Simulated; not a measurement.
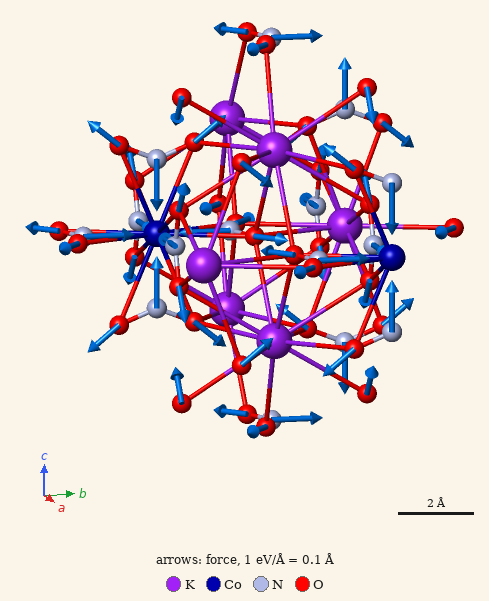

Starting geometry of a crystal of K3CoN6O12 (set up in Fm-3) with the computed forces as blue arrows. The picture is a ball-and-stick view of the atoms within 5.8 Å of the atom that moves most (axes of the conventional cell (4 times the calculation's cell)), seen from a free direction. Lengths and directions refer to the drawn axes.

All numbers below come from an electronic-structure code, DFT, PBE, plane-wave PAW, default files, scalar-relativistic. Settings: plane-wave cutoff 420 eV; k-point mesh 4 × 4 × 4; occupations fermi dirac; smearing width 0.02 eV; collinear spin; atoms relaxed in a fixed cell; force threshold 0.02 eV/Å; at most 60 steps.

Is this structure relaxed? If not, where do the atoms go?

Answer. It isn't relaxed: the largest force vector, on N atoms, is 14.33 eV/Å. The atoms end up moving mostly along the starting forces (cosine between the two patterns 0.86). The energy falls by 10.000 eV per cell of the calculation in 6 geometry steps. Largest force component: 14 eV/Å at the start, 0.00016 eV/Å at the end. The largest moves, 0.12 Å, are those of O atoms. Largest moves by element: O 0.12 Å, N 0.09 Å. K and Co stay in place. The cell doesn't change. Among the contacts that change: N–O 1.127 → 1.245 Å, Co–O 2.671 → 2.786 Å, Co–N 2.040 → 1.945 Å, K–O 2.963 → 2.871 Å. Among the angles between lasting bonds that change: O–N–O 136.4° → 119.9°, K–O–N 91.1° → 98.0°, K–O–N 119.7° → 116.5°. The space group stays Fm-3 (No. 202). The program noted that the starting moments weren't kept.

Cost: the run behind this (22 atoms in its input) took 4.8 min (wall time) on one thread of Intel Xeon Platinum 8488C (Sapphire Rapids). Command: `dft run input.yaml --threads 1 --pin off --max-ram 3072MiB --backend cpu --events-out ev --progress --plain --runs-dir out`. The host was shared, and the program was a development build.
